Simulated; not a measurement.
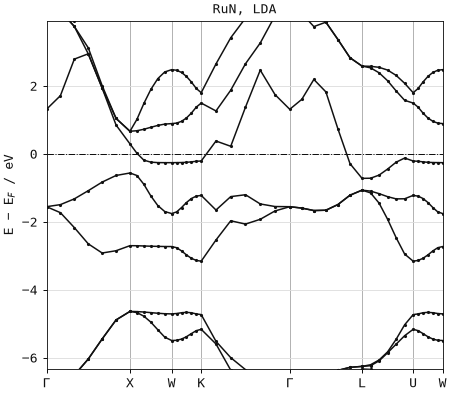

Band structure. Energies are counted from the Fermi level. The path runs straight from each named point to the next. The path has few k points, so lines between them are rough.

> Which Bravais lattice do the labels of the path belong to?

A face-centred cubic lattice: the path Γ–X–W–K–Γ–L–U–W runs through the special points of its Brillouin zone.

System: zincblende RuN, space group F-43m (No. 216), 2 atoms in the primitive cell; cubic a = 4.564 Å.

Level of theory: LDA, all-electron LAPW, no spin polarisation, no spin-orbit coupling, 10×10×10 k mesh, Fermi-Dirac smearing of 0.05 eV.

> Is there a gap at the Fermi level?

A metal: bands cross the Fermi level along this path.

> Which levels at X lie nearest to the Fermi level?

At X the nearest levels lie 0.56 eV below and 0.29 eV above the Fermi level.

The cell is at −16 GPa in this functional. The cell comes from a database of computed structures, and whether it is the stable form of this composition wasn't checked. Bands are joined in order of energy, so crossings between the computed points show as kinks or gaps.

The LDA band structure behind this (2 atoms in its input) took 20 s on one thread of Intel Xeon at 2.7 GHz, with a peak memory of 0.33 GiB. The command was `dft run input.yaml --threads 1 --pin off --max-ram 3072MiB --backend cpu --events-out ev --progress --plain --runs-dir out`. The host was shared, so the time is rough. The program was a development build.
